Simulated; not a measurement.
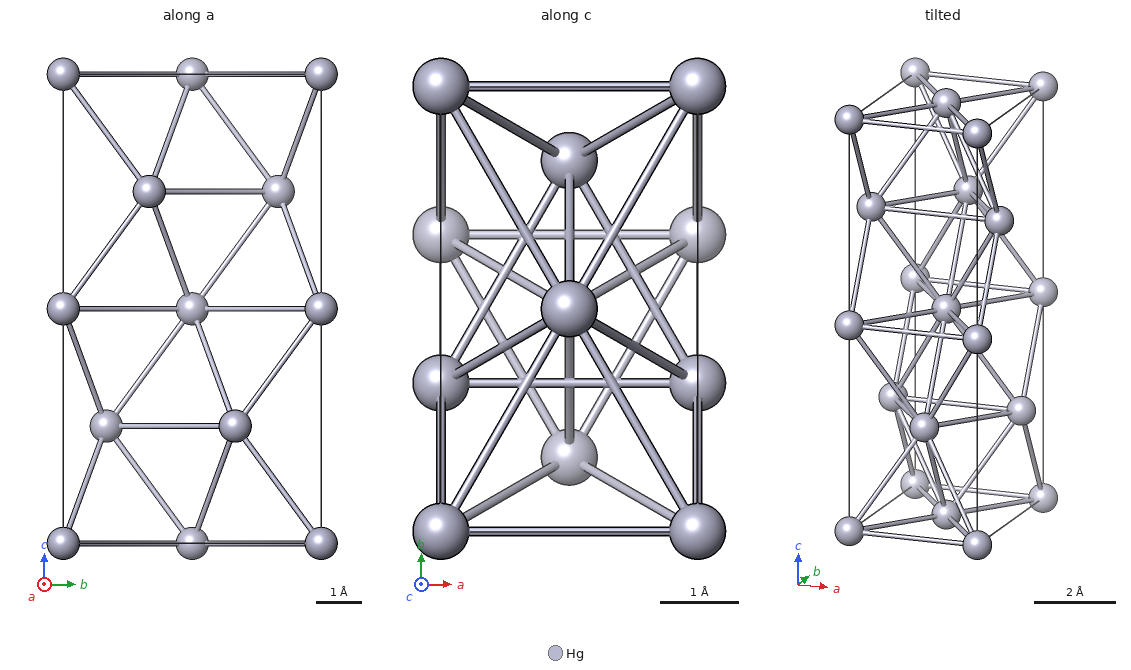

A ball-and-stick rendering, viewed along the a axis, along the c axis and slightly off an axis. The edges of the conventional unit cell are marked.

### How many atoms does the box hold, once sharing is allowed for?

8 (mercury), counting shared atoms by their share.

### Give the crystal system and centring.

Base-centred monoclinic.

### Which of the 230 space groups is it?

C2/c (No. 15), with Hg on 4a and Hg on 4e.

The initial geometry was a structure listed in the Materials Project. Later steps of the study changed the cell or its atoms. The atoms were relaxed in a fixed cell with DFT PBE+D3(BJ), scalar-relativistic, plane waves, PAW.

The PBE+D3(BJ) relaxation behind this (4 atoms in its input) took 2.7 min (wall time) on one thread of Arm Neoverse V2, with a peak memory of 1.5 GiB. The host was shared with other jobs. The program was a development build.
